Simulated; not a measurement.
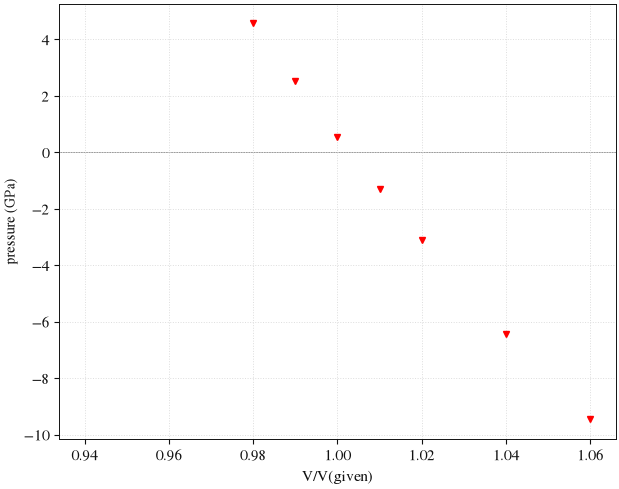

The figure shows the pressure against V/V(given) for Ta, space group Fm-3m (No. 225).

Cell as given: a = 2.984 Å, b = 2.984 Å, c = 2.984 Å, α = 60.00°, β = 60.00°, γ = 60.00°; 1 atom.

Calculation: periodic Kohn-Sham DFT of a crystal at fixed atoms, scaled to the stated factor times the given cell; pressure positive in compression. Level: PBE.

method frozen-core PAW; relativity scalar; k mesh 15×15×15; occupations Fermi–Dirac; smearing width 0.08 eV; wave cutoff 420 eV; PAW set soft_2.

V(given) is 18.79 Å³/atom.

The points at V/V(given) 0.9400, 0.9405 and 0.9600 are left out of the plot. What values does the calculation give there?

| V/V(given) | pressure (GPa) |
| --- | --- |
| 0.9400 | 13.8 |
| 0.9405 | 13.7 |
| 0.9600 | 9.0 |

Limits of the calculation: no spin-orbit coupling on heavy atoms.

Cost: 10 timed runs behind this needed 1.6 to 5.6 s of wall time each (median 1.7 s), on one thread of Intel Xeon 6975P-C (Granite Rapids). The hosts were shared, so the times are rough. The program was a development build.
